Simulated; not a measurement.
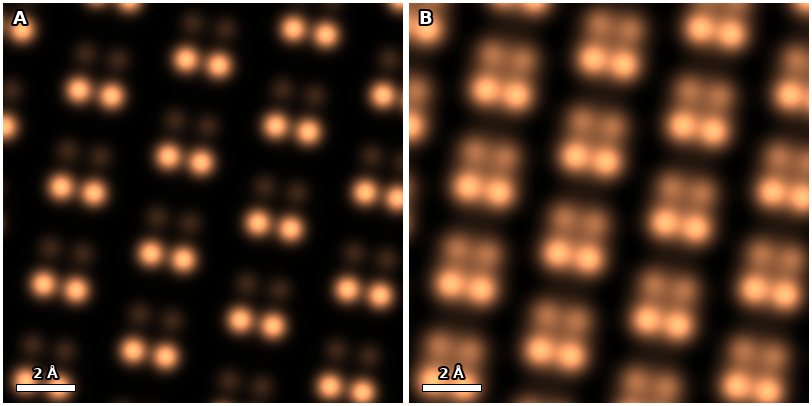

Two simulated images of the same area of AlAs (P6_3mc, No. 186) along [101], with a probe of 0.74 Å. One is incoherent Z contrast (Z^1.8 per atom), the other the projected potential of neutral atoms blurred by the probe (iDPC-like, thin sample). Brightness is counted from the darkest point of the image. Structure: the geometry given to an electronic-structure calculation, possibly off equilibrium.

Which panel is which, and how can one tell?

A is the Z-contrast image and B the potential image. The columns of 1 Al per repeat reach about 19 % of the brightest peak (1 As) in A but about 57 % in B, mainly since the potential grows much more slowly with atomic number.

A run of the PBE single point behind this (48 atoms in its input) needed 35 s of wall time on 4 threads of Arm Neoverse V1, with a peak memory of 2.8 GiB. The host was shared, and the program was a development build.
